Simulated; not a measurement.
**Run report: NaFeO2, single-point calculation**

System: NaFeO2 (R-3m, 4 atoms in the cell).
Method: DFT PBE, scalar-relativistic, plane waves, PAW.

The structure derives from an entry of the Crystallography Open Database. The run did not end well. It belongs to a series of runs on one base structure; here: flat spin spiral, q = 0.5 H_0. Figures and captions count atoms from 1; the log counts them from 0 in places.

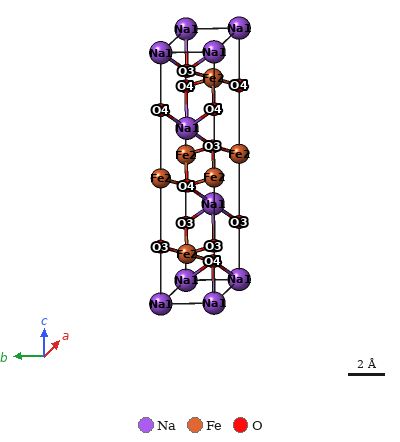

Fig. 1: The structure as given in the input (ball-and-stick view of the cell 3 times as large as that of the calculation, set on its symmetry axes, seen at an oblique angle; atoms are numbered from 1 in the order of the input).

### The input
```yaml
crystal:
  lattice:
    - [1.4922295041, 0.8615391059, 5.4340698465]
    - [-1.4922295041, 0.8615391059, 5.4340698465]
    - [0.0, -1.7230782118, 5.4340698465]
  atoms:
    - { symbol: Na, position: [0.0, 0.0, 0.0] }
    - { symbol: Fe, position: [0.5, 0.5, 0.5], spin: 0.98, spin_axis: [1.0, 0.0, 0.0] }
    - { symbol: O, position: [0.2283408052, 0.2283408052, 0.2283408052] }
    - { symbol: O, position: [0.7716591948, 0.7716591948, 0.7716591948] }
basis:
  ecutwfc: 420
  ecutrho_ratio: 4
kpoints:
  mp_grid: { grid: [14, 14, 14] }
hamiltonian:
  xc: pbe
scf:
  occupations: { method: gaussian, width: 0.05 }
output:
  forces: true
  stress: false
  eigenvalues: true
  populations: true
magnetization:
  noncollinear: true
  spin_orbit: false
  spin_spiral: { q: [0.25, -0.09171207, 0.09171207] }
```

Hardware: 4 threads of Arm Neoverse V2, 24 GiB of memory available, shared host.

Run as:
```bash
dft run input.yaml --threads 4 --pin off --max-ram 9216MiB --backend cpu --events-out ev --progress --plain --runs-dir out
```

### Output
```
basis.fft_grid_basis auto: the FFT boxes are laid along the combinations [[1, 0, -1], [0, 1, -1], [0, 0, 1]] of the cell's own vectors, 2.984, 2.984 and 5.701 Å long. The dense box has 24×24×45 points. Along the cell's own vectors, as sized, it would have 45×45×45, 3.52 times as many. basis.fft_grid_basis: typed keeps the cell's own vectors: state it where this run's energies or levels are differenced outside the engine with another run's, or held beside a run that keeps those vectors.
Engine: dft, aarch64-unknown-linux-gnu
Pseudopotentials: kind: paw
Pseudopotential: Na, paw, valence charge 9, recommended cutoff 420 eV (normal), Na.paw
Pseudopotential: Fe, paw, valence charge 16, recommended cutoff 420 eV (normal), Fe.paw
Pseudopotential: O, paw, valence charge 6, recommended cutoff 420 eV (normal), O.paw
Functional definition: PBE
  parameter kappa = 0.804
  parameter beta = 0.06672455060314922
  exchange = pbe_x(kappa = kappa, mu = beta*pi^2/3)
  correlation = pbe_c(beta = beta)
Crystal: 4 atoms, lattice volume = 41.917 Å³
Basis set: ecut = 420 eV, 799 PW (Γ), FFT grids on a1−a3, a2−a3, a3, exchange–correlation on 48×48×90 points (8 copies of the dense FFT grid, shifted against one another)
Bands: 46, of which v1, the nominal top of the filled ones, is band 37 counted from 1 (36 counted from 0)
Symmetry: 1 space group operations
k-points: 1376 of 2744
Spin spiral: q = (0.25, -0.09171207, 0.09171207) of the reciprocal vectors; moments are told in the frame that turns with it, a site's in that at the site
Non-local potential: Na, projectors of the file, l = 0: 3, l = 1: 2, l = 2: 1
Non-local potential: Fe, projectors of the file, l = 0: 3, l = 1: 2, l = 2: 3, l = 3: 1
Non-local potential: O, projectors of the file, l = 0: 2, l = 1: 2, l = 2: 1
PAW form: soft (Blöchl's): semilocal exchange-correlation on the pseudo side does not see the compensation charge
PAW one-centre angular grid: Na, 110 points (default); XC on 64 Gauss nodes
PAW one-centre angular grid: Fe, 590 points (default); XC on 64 Gauss nodes
PAW one-centre angular grid: O, 110 points (default); XC on 64 Gauss nodes
Initial density: superposition of atomic densities (chi_scale 0.1, normalization cell, long waves kept (reshape's long-wave potential 0.17 eV rms))
Starting moments: Σ|m| = 0.98 μB on 1 of 4 sites
Initial wavefunctions: pseudopotential atomic-orbital guess
Functional: x = pbe(κ = 0.804, μ = 0.2195149727645171), c = pbe(β = 0.06672455060314922)
SCF iter   1: F=—  HF=-7104.880558 eV  |F-HF|=—  |Δ(HF+E_count)|=         —  Δρ=2.73e-1  dr2=2.79e1  dr2_m=1.07e-1  ethr=3.10e-3  |M|=6.32e-1 ∫|m|=7.16e-1 μB  |m|>n=0.0e0 m-floor=0.0e0 τ_xc=1.5e-3 mc-row=0.0e0  β_m=0.30  ⟨swp⟩=6.4  Hψ=269576  notcnv=0  defer=399
preconditioner: auto → Kerker (q_TF=auto, 2.672 Å⁻¹)  [metal: Δε(μ)=0.000 eV  Ē_g=14.175 eV  σ=0.050 eV  W_gap=0.00  n_scr=16 (ndim 8)  ℏωp=29.8 eV  f_vac=0.000  D(μ)=6.06/eV (n_scr^D=104)]
spin=Noncollinear: Kerker preconditioning applied to the charge; magnetization (m_x, m_y, m_z) channels mix plain (no charge-response kernel on spin).
SCF iter   2: F=—  HF=-7102.788270 eV  |F-HF|=—  |Δ(HF+E_count)|=    2.09e0  Δρ=1.38e-1  dr2=5.03e0  dr2_m=1.02e-1  ethr=3.10e-3  |M|=1.01e0 ∫|m|=1.10e0 μB  |m|>n=0.0e0 m-floor=0.0e0 τ_xc=1.2e-3 mc-row=0.0e0  β_m=1.00  ⟨swp⟩=5.0  Hψ=165687  notcnv=0  defer=3887
SCF iter   3: F=—  HF=-7102.178527 eV  |F-HF|=—  |Δ(HF+E_count)|=   6.10e-1  Δρ=6.69e-2  dr2=9.28e-1  dr2_m=1.42e-2  ethr=3.10e-3  |M|=1.03e0 ∫|m|=1.12e0 μB  |m|>n=0.0e0 m-floor=0.0e0 τ_xc=8.7e-3 mc-row=0.0e0  β_m=1.00  ⟨swp⟩=3.0  Hψ=130256  notcnv=0  defer=4345
SCF iter   4: F=—  HF=-7102.281559 eV  |F-HF|=—  |Δ(HF+E_count)|=   1.03e-1  Δρ=5.14e-2  dr2=8.14e-1  dr2_m=2.24e-2  ethr=2.51e-3  |M|=9.97e-1 ∫|m|=1.10e0 μB  |m|>n=0.0e0 m-floor=0.0e0 τ_xc=7.0e-3 mc-row=0.0e0  β_m=0.30  ⟨swp⟩=3.0  Hψ=136181  notcnv=0  defer=4838
```

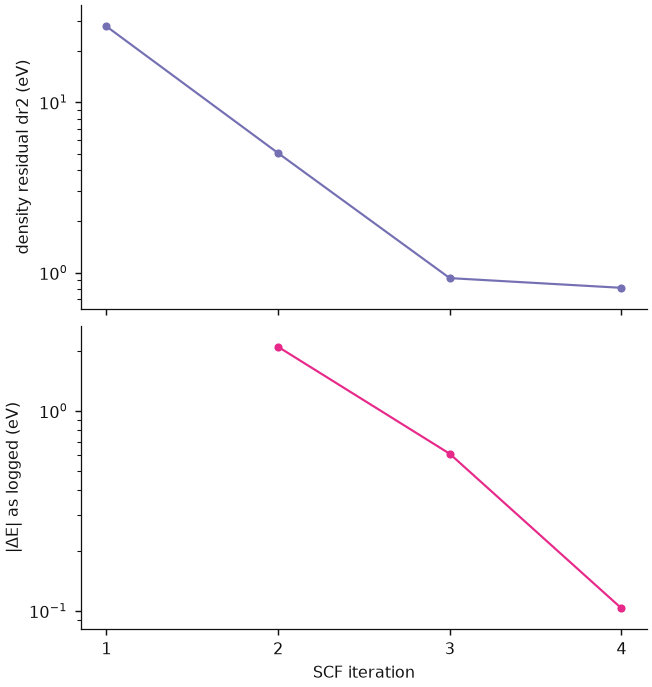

Fig. 2: Convergence of the self-consistent field: density residual dr2 and size of the energy change against the SCF iteration. The run ended after 4 iterations.

```
Error: SIGTERM received: cancelled by the caller after 4 completed SCF iterations
```

### What the run reported

```tsv
quantity	value
outcome	stopped at the time limit
space group (tolerance 0.01 Å)	R-3m (166)
wall time	2.2 min (CPU time 8.7 min)
peak memory	3.7 GiB
```

### What went wrong

The run was cut off by its time limit, so the output is incomplete.
